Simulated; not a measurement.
A structure file:

```cif
data_structure
_symmetry_space_group_name_H-M 'P 1'
_symmetry_Int_Tables_number 1
_cell_length_a 3.1975
_cell_length_b 3.1975
_cell_length_c 4.0002
_cell_angle_alpha 90.000
_cell_angle_beta 90.000
_cell_angle_gamma 90.000
_cell_volume 40.90
loop_
_atom_site_label
_atom_site_type_symbol
_atom_site_fract_x
_atom_site_fract_y
_atom_site_fract_z
_atom_site_occupancy
Si1 Si 0.00000 0.00000 0.00000 1
C1 C 0.50000 0.00000 0.25000 1
Si2 Si 0.50000 0.50000 0.50000 1
C2 C 0.00000 0.50000 0.75000 1
```

> What would you see if this were drawn?

Formula: SiC. Space group: I-4m2 (No. 119). Lattice: body-centred tetragonal. In the cell are 2 Si, 2 C, which makes 2 formula units. Each Si atom is coordinated by four C in a distorted tetrahedral arrangement at 1.89 Å. C bonds to four Si in a distorted tetrahedral arrangement at 1.89 Å. The bonds build a three-dimensional framework.

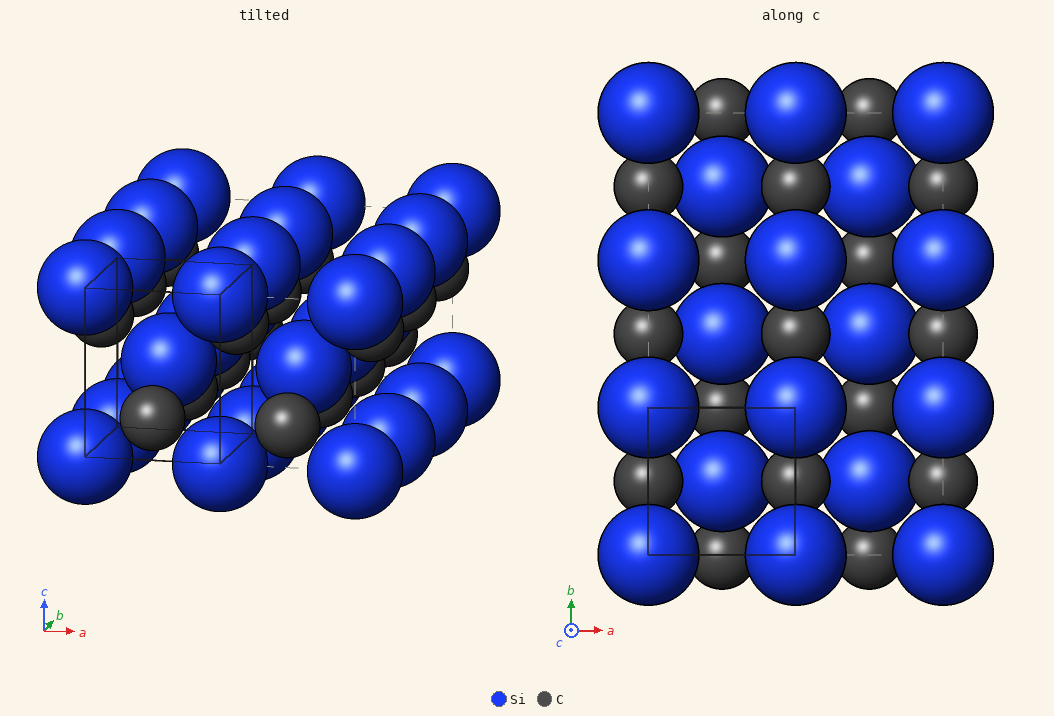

Shown here is a space-filling view of the crystal, taken slightly off an axis and along the c axis. The solid box is one conventional unit cell, and 2×3×1 cells are shown.

Its origin is a structure as deposited in the Crystallography Open Database. The cell was then strained or its atoms displaced on purpose. The program was used for an electronic-structure calculation on it.

Run time: the r2SCAN single point behind this (2 atoms in its input) took 12 s of wall time on one thread of Intel Xeon at 2.5 GHz (Skylake/Cascade Lake), with a peak memory of 0.42 GiB. Command: `dft run input.yaml --threads 1 --pin off --max-ram 2560MiB --backend cpu --events-out ev --progress --plain --runs-dir out`. The host was shared, so the time is rough. The program was a development build.
